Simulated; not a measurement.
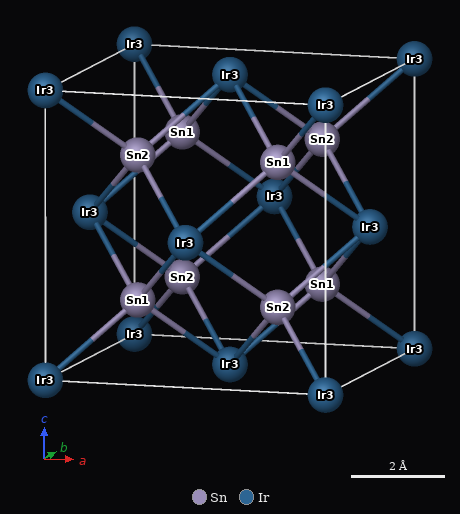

Reference structure: solid Sn₂Ir (set up in Fm-3m). The picture is a ball-and-stick view of the conventional cell (4 times the calculation's cell), seen slightly off an axis. Lengths and directions refer to the drawn axes.

All numbers below come from DFT PBEsol, scalar-relativistic, plane waves, PAW. Settings: plane-wave cutoff 420 eV; k-point mesh 12 × 12 × 12; occupations gaussian; smearing width 0.1 eV; no spin polarisation.

The variant: The crystal is put under a hydrostatic pressure of 90 GPa. Cell and atoms are relaxed at that pressure.

Input
```yaml
crystal:
  lattice:
    - [0.0, 2.8695463248, 2.8695463248]
    - [2.8695463248, 0.0, 2.8695463248]
    - [2.8695463248, 2.8695463248, 0.0]
  atoms:
    - { symbol: Sn, position: [0.25, 0.25, 0.25] }
    - { symbol: Sn, position: [0.75, 0.75, 0.75] }
    - { symbol: Ir, position: [0.0, 0.0, 0.0] }
basis:
  ecutwfc: 420
kpoints:
  mp_grid: { grid: [12, 12, 12] }
hamiltonian:
  xc: pbesol
scf:
  occupations: { method: gaussian, width: 0.1 }
output:
  forces: true
  stress: true
  eigenvalues: true
  write_density: true
  write_potential: true
  elf: true
  volumetric_format: npy
relax:
  adjacent_minimum: "off"
  f_tol: 0.008
  max_steps: 50
  cell: { stress_tol: 0.08, p_target: 90.0 }
```

Run as
```bash
dft run input.yaml --threads 1 --pin off --max-ram 2560MiB --backend cpu --events-out ev --progress --plain --runs-dir out
```

> Predict the response.

The drawn cell changes as follows: a = b = c 6.347 → 5.710 Å (−10.0 %); the volume changes by −27.2 %. No atom moves by more than 0.005 Å relative to the cell. Some distances before and after: Ir–Sn 2.749 → 2.472 Å. The space group stays Fm-3m (No. 225). It costs 1192 meV per atom. The pressure goes from 0.0 to 90.0 GPa.

The changed structure in the same view:

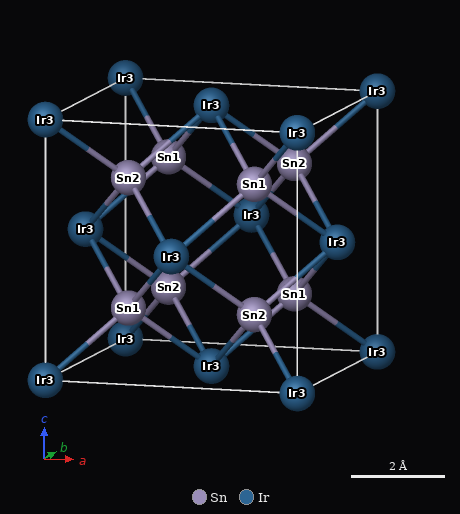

Of two of the runs behind this (inputs of 3 atoms), the shorter took 22 s of wall time and the longer 57 s, on one thread of Arm Neoverse N1 or Arm Neoverse V2. Of these: PBEsol cell relaxation, 57 s. The hosts were shared with other jobs. The program was a development build.
